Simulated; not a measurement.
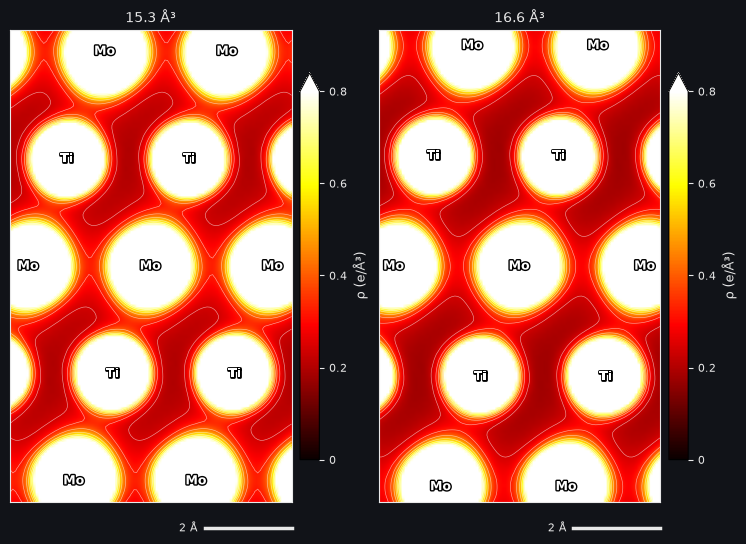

TiMo. The valence pseudo-density of cells scaled evenly to different volumes (given per atom above each panel), on the (011) plane of each (indices in the axes of the cell below), at one length scale and on one colour scale.

A structure from a database of computed crystals, not necessarily the ambient phase.

Theory: Kohn-Sham DFT of a periodic cell, PBE, built-in PAW.

The largest cell:

```
Mo Ti
1.0
     1.61454   -2.39148    0.00000
     1.61454    2.39148    0.00000
     0.00000    0.00000    4.30666
Mo Ti
1 1
Direct
  0.00000 0.00000 0.00000
  0.50000 0.50000 0.50000
```

| volume (Å³/atom) | Ti–Mo contact in the plane (Å) | ρ at its midpoint (e/Å³) | pressure (GPa) | 
| --- | --- | --- | --- |
| 15.35 | 2.621 | 0.360 | 7.4 | 
| 15.67 | 2.639 | ? | ? | 
| 16.63 | 2.691 | 0.323 | −6.6 | 

> Estimate the missing row, and compare with the calculation.

Over the known rows ln ρ falls by 1.55 per Å of Ti–Mo distance (the line through the two), which gives 0.350 e/Å³ at 2.639 Å; the calculation gives 0.350 e/Å³. For the pressure, a straight line in volume between the neighbouring rows gives 3.9 GPa; the calculation gives 3.4, lower because pressure rises ever faster on compression.

Timing: 3 timed runs behind this (PBE single point; inputs of 2 atoms) needed 2.7 to 3.5 s of wall time each, on 2 threads of Intel Xeon at 2.7 GHz. Launch command: `dft run input.yaml --threads 2 --pin off --max-ram 5120MiB --backend cpu --events-out ev --progress --plain --runs-dir out`. The hosts were shared with other jobs. The program was a development build.
